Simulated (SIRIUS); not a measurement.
**A series of single points on InAs**

System: InAs (Fm-3m, 2 atoms in the cell).
Method: Kohn-Sham DFT of a periodic cell, PBEsol, dojo-sr-pbesol-0.4.1-standard, no spin polarisation (SIRIUS 7.10.0).

The 7 runs differ only in the geometry, by an even scaling of the cell at fixed fractional positions. The structure derives from a Materials Project entry.

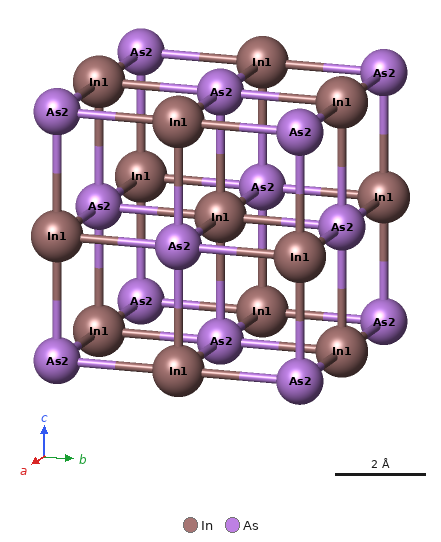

Figure 1. The structure of run 4 (ball-and-stick view of the cell 4 times as large as that of the calculation, set on its symmetry axes, seen slightly off an axis; atoms are numbered from 1 in the order of the input).

### Input of run 4
```
{
  "control": {
    "processing_unit": "cpu",
    "verbosity": 2,
    "num_bands_to_print": 22,
    "print_forces": true,
    "print_stress": true
  },
  "parameters": {
    "electronic_structure_method": "pseudopotential",
    "xc_functionals": ["XC_GGA_X_PBE_SOL", "XC_GGA_C_PBE_SOL"],
    "gk_cutoff": 9.2,
    "pw_cutoff": 18.4,
    "ngridk": [8, 8, 8],
    "shiftk": [0, 0, 0],
    "smearing": "fermi_dirac",
    "smearing_width": 0.0018374661,
    "num_bands": 22,
    "num_mag_dims": 0,
    "num_dft_iter": 100,
    "energy_tol": 1e-08,
    "density_tol": 1e-06
  },
  "iterative_solver": {
    "type": "davidson",
    "min_tolerance": 1e-09,
    "tolerance_scale": [0.1, 0.25]
  },
  "mixer": {
    "type": "anderson",
    "beta": 0.7,
    "max_history": 8
  },
  "settings": {
    "tol_ne": 1e-10,
    "pseudo_grid_cutoff": 6.5
  },
  "unit_cell": {
    "lattice_vectors": [
      [0.0, 5.43731653729, 5.43731653729],
      [5.43731653729, 0.0, 5.43731653729],
      [5.43731653729, 5.43731653729, 0.0]
    ],
    "atom_coordinate_units": "lattice",
    "atom_types": ["In", "As"],
    "atom_files": {
      "As": "As.json",
      "In": "In.json"
    },
    "atoms": {
      "In": [
        [0.5, 0.5, 0.5]
      ],
      "As": [
        [0.0, 0.0, 0.0]
      ]
    }
  }
}
```

Command:
```bash
upf_to_json As.upf
upf_to_json In.upf
OMP_NUM_THREADS=1 sirius.scf --input=sirius.json --output=out.json --task=0
```

Run 6 differs from it as follows:
```diff
-      [0.0, 5.43731653729, 5.43731653729],
-      [5.43731653729, 0.0, 5.43731653729],
-      [5.43731653729, 5.43731653729, 0.0]
+      [0.0, 5.508868381209, 5.508868381209],
+      [5.508868381209, 0.0, 5.508868381209],
+      [5.508868381209, 5.508868381209, 0.0]
```

### Results, with one run withheld

| run | volume per atom (Å³) | free energy per atom, from the lowest run given (meV) | pressure (GPa) |
| --- | --- | --- | --- |
| 1 | 22.392 | 0.13 | 0.81 |
| 2 | 22.868 | 0.00 | −0.70 |
| 3 | 23.344 | 4.08 | −2.03 |
| 4 | 23.821 | 11.89 | −3.21 |
| 5 | 24.297 | 22.99 | −4.24 |
| 6 | 24.774 | ? | ? |
| 7 | 25.250 | 53.55 | −5.97 |

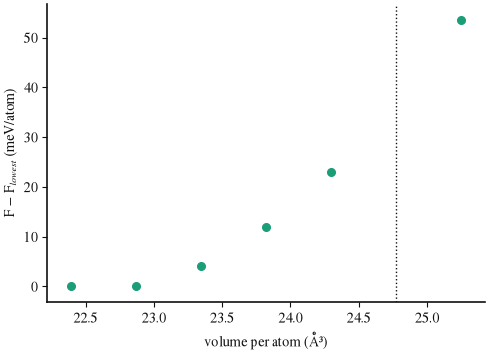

Figure 2. Free energy per atom of the runs given; the dotted line marks run 6.

Fit the runs given and predict run 6.

A cubic polynomial in V^(−2/3) (the Birch–Murnaghan form), fitted to the 6 runs given, misses them by at most 0.01 meV per atom. With x = V^(−2/3) − 0.12143 Å⁻², it reads F = 8.3909 − 5019.9 x + 6.9949e+05 x² + 2.6587e+06 x³ (meV per atom). At run 6 it gives 37.00 meV per atom, and the run itself gives 36.99. The slope of the fit gives a pressure −dF/dV of −5.16 GPa there, and the run prints −5.16 GPa. The fit has its minimum at 22.642 Å³ per atom, where V d²F/dV² gives 71.4 GPa: the bulk modulus at this level, since symmetry fixes the shape and the positions.

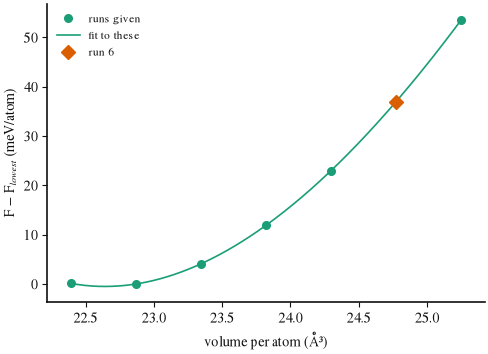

Figure 3. The fit and the withheld run.

### Some lines of the output (run 6)
```
[...]
[find] Total energy                   :    -172.23167015 (Ha),    -344.46334030 (Ry)
[find] Free energy (E-TS)             :    -172.23208600 (Ha),    -344.46417200 (Ry)
[find] Efermi                         :       0.34432936
[find] Total energy                   :    -172.23167039 (Ha),    -344.46334077 (Ry)
[find] Free energy (E-TS)             :    -172.23208611 (Ha),    -344.46417222 (Ry)
[find] Efermi                         :       0.34434000
[find] Total energy                   :    -172.23167043 (Ha),    -344.46334085 (Ry)
[find] Free energy (E-TS)             :    -172.23208614 (Ha),    -344.46417228 (Ry)
[find] Efermi                         :       0.34434116
[find] Total energy                   :    -172.23167044 (Ha),    -344.46334088 (Ry)
[find] Free energy (E-TS)             :    -172.23208615 (Ha),    -344.46417231 (Ry)
[find] Efermi                         :       0.34434139
[find] Total energy                   :    -172.23167045 (Ha),    -344.46334089 (Ry)
[find] Efermi                         :       0.34434160
```

Time and hardware: 7 timed runs behind this (PBEsol single point; inputs of 2 atoms) took 44 to 48 s of wall time each (median 46 s), on one thread of Arm Neoverse V2. The hosts were shared with other jobs.
